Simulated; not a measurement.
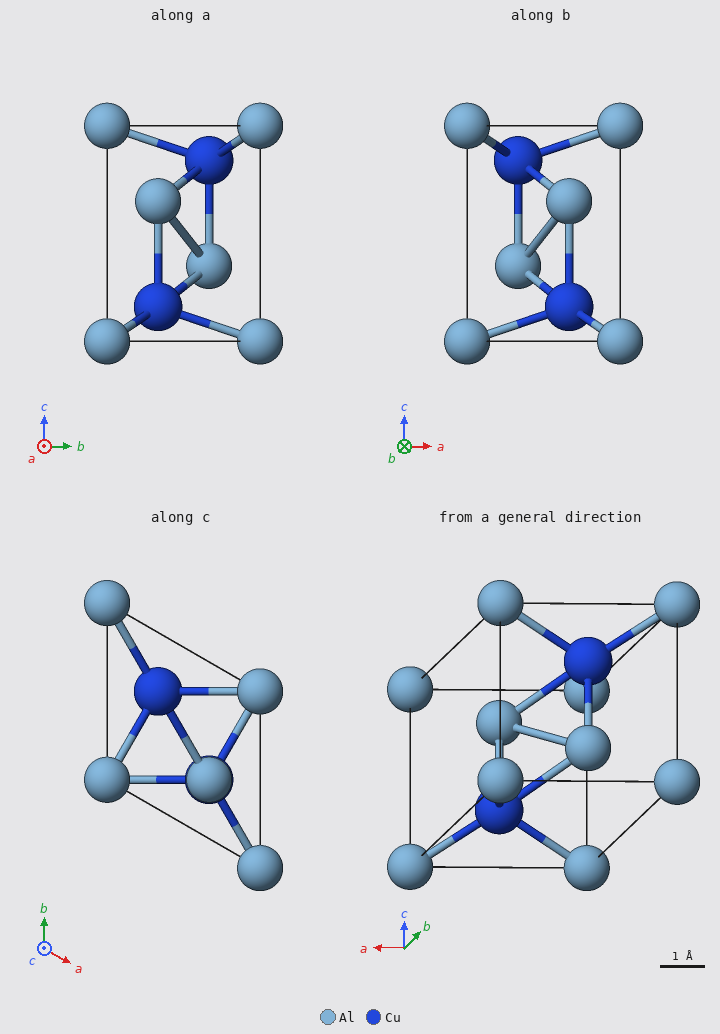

A ball-and-stick rendering, viewed along the a axis, along the b axis, along the c axis and from a general direction. The conventional unit cell is drawn as a box.

The box has a = 4.09 Å, b = 4.09 Å, c = 4.99 Å, α = 90.00°, β = 90.00°, γ = 120.00°.

> Formula?

Al₃Cu₂. The cell holds 3 Al, 2 Cu, counting shared atoms by their share.

> Give the space group.

P-3m1 (No. 164), with Al on 1a, Al on 2d and Cu on 2d.

Its origin is a structure listed in the Materials Project. Earlier steps of the study may have refined or changed the cell and positions. It was run through an electronic-structure code as a DFT input.

Cost: a run of the r2SCAN single point behind this (5 atoms in its input) took 8.7 s of wall time on one thread of Arm Neoverse V1, with a peak memory of 0.5 GiB. The host was shared, and the program was a development build.
